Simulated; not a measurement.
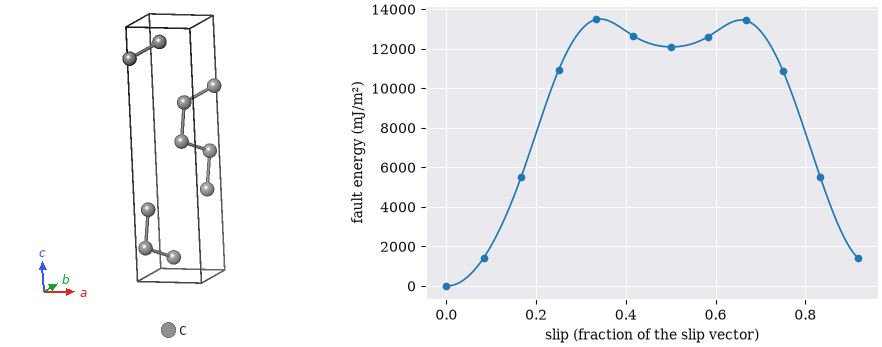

The plot gives the computed fault energy against slip for C, space group R-3m (No. 166). The cell is drawn beside the plot.

Starting cell:
```yaml
crystal:
  lattice:
    - [-2.51949, 0.00000, 0.00000]
    - [-1.25975, -2.18194, 0.00000]
    - [1.25975, 0.72731, 10.36682]
  atoms:
    - { symbol: C, position: [0.02483, 0.02483, 0.87418] }
    - { symbol: C, position: [0.97517, 0.97517, 0.72522] }
    - { symbol: C, position: [0.10868, 0.10868, 0.12575] }
    - { symbol: C, position: [0.89132, 0.89132, 0.47365] }
    - { symbol: C, position: [0.15837, 0.15837, 0.27480] }
    - { symbol: C, position: [0.84163, 0.84163, 0.32460] }
    - { symbol: C, position: [0.37486, 0.37486, 0.92428] }
    - { symbol: C, position: [0.62514, 0.62514, 0.67512] }
    - { symbol: C, position: [0.42532, 0.42532, 0.07566] }
    - { symbol: C, position: [0.57468, 0.57468, 0.52374] }
```

Calculation: rigid slide of a crystal across a plane by tilting cell vector c, one fault a cell, unrelaxed, by plane-wave density functional theory with PAW datasets, free energies less that of the undisturbed cell; scalar-relativistic. Level: PBE, no spin polarisation.

```csv
setting,value
wave cutoff,420 eV
k mesh,10×10×3
occupations,Gaussian
smearing width,0.05 eV
k shift,"(0, 0, 0) (mesh steps)"
start,relaxed
height of the cut,0 (fraction of cell vector c)
slip vector,"(1, 1) (multiples of cell vectors a and b)"
```

From this curve and the settings, what does the calculation give for the shear traction and gap on the k mesh at the same points?

The shear traction goes from 0 GPa at slip 0.0000 to −78 GPa at 0.9167, not monotonically, with a high of 141 GPa at 0.1667 and a low of −141 GPa at 0.8333. The gap on the k mesh is closed at 7 of the 12 points and is largest, 4.469 eV, at 0.0000.

```json
{"slip (fraction of the slip vector)": "0.0000", "shear traction (GPa)": "0", "gap on the k mesh (eV)": "4.469"}
{"slip (fraction of the slip vector)": "0.0833", "shear traction (GPa)": "78", "gap on the k mesh (eV)": "4.049"}
{"slip (fraction of the slip vector)": "0.1667", "shear traction (GPa)": "141", "gap on the k mesh (eV)": "2.131"}
{"slip (fraction of the slip vector)": "0.2500", "shear traction (GPa)": "138", "gap on the k mesh (eV)": "0.000"}
{"slip (fraction of the slip vector)": "0.3333", "shear traction (GPa)": "0", "gap on the k mesh (eV)": "0.000"}
{"slip (fraction of the slip vector)": "0.4167", "shear traction (GPa)": "-29", "gap on the k mesh (eV)": "0.000"}
{"slip (fraction of the slip vector)": "0.5000", "shear traction (GPa)": "-1", "gap on the k mesh (eV)": "0.000"}
{"slip (fraction of the slip vector)": "0.5833", "shear traction (GPa)": "28", "gap on the k mesh (eV)": "0.000"}
{"slip (fraction of the slip vector)": "0.6667", "shear traction (GPa)": "0", "gap on the k mesh (eV)": "0.000"}
{"slip (fraction of the slip vector)": "0.7500", "shear traction (GPa)": "-137", "gap on the k mesh (eV)": "0.000"}
{"slip (fraction of the slip vector)": "0.8333", "shear traction (GPa)": "-141", "gap on the k mesh (eV)": "1.986"}
{"slip (fraction of the slip vector)": "0.9167", "shear traction (GPa)": "-78", "gap on the k mesh (eV)": "3.928"}
```

Limits of the calculation: gap closes along the scan on a mesh chosen for the insulator; odd k mesh can miss points on the zone edge.

Time and hardware: 12 of the runs behind this (PBE single point; inputs of 10 atoms) took 3.5 to 7.5 s of wall time each (median 6.1 s), on 2 threads of Arm Neoverse V1. Launch command: `dft run input.yaml --threads 2 --pin off --max-ram 5120MiB --backend cpu --events-out ev --progress --plain --runs-dir out`. The hosts were shared, and the program was a development build.
